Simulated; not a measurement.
C (P6_3/mmc, No. 194): the geometry relaxed with DFT, PBEsol, plane waves (420 eV) with PAW, scalar-relativistic.

```
C
1.0
     2.45895    0.00000    0.00000
    -1.22947    2.12951    0.00000
     0.00000    0.00000    7.17616
C
4
Cartesian
  0.0000 0.0000 1.7940
  0.0000 0.0000 5.3821
  0.0000 1.4197 1.7940
  1.2295 0.7098 5.3821
```

What will a HAADF-like image along [421] show? The image is simulated as a sum over atoms of Z^1.7, blurred by a 0.50 Å probe (no channelling). The probe carries 15 % of its weight in a tail 2.5 times as wide. Shot noise was added.

The columns repeat on a centred rectangular net of 2.46 × 2.74 Å (plane group c2mm). The brightest columns hold 2 C per repeat; in falling brightness follow 1 C (about 50 %). Brightness is counted from the darkest point of the image. The shortest distance between visible columns is 0.91 Å in projection. Along the beam the structure repeats every 11.14 Å (by the cell; the image doesn't show it).

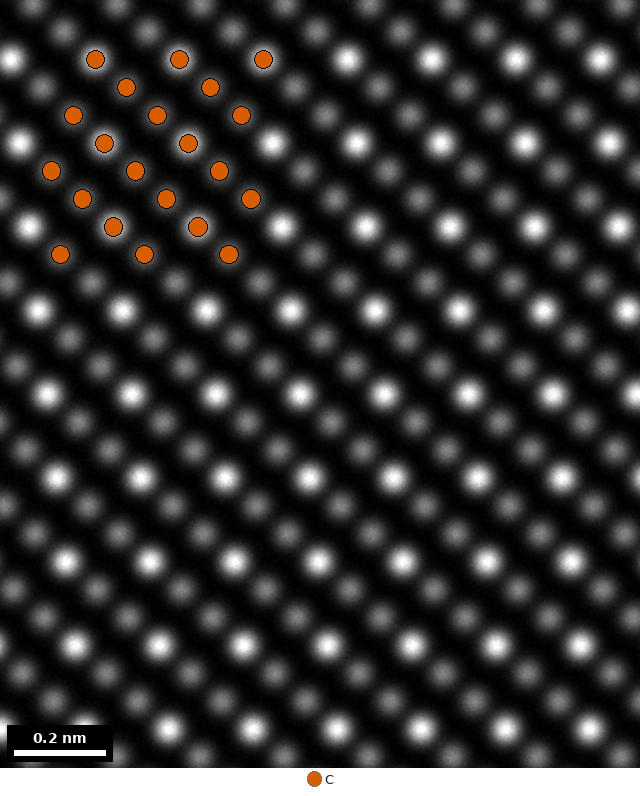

The simulated image, with the columns of the model marked in one corner.

Cost: a run of the PBEsol relaxation behind this (4 atoms in its input) needed 2 s (wall time) on 4 threads (processor not recorded). The program was a development build.
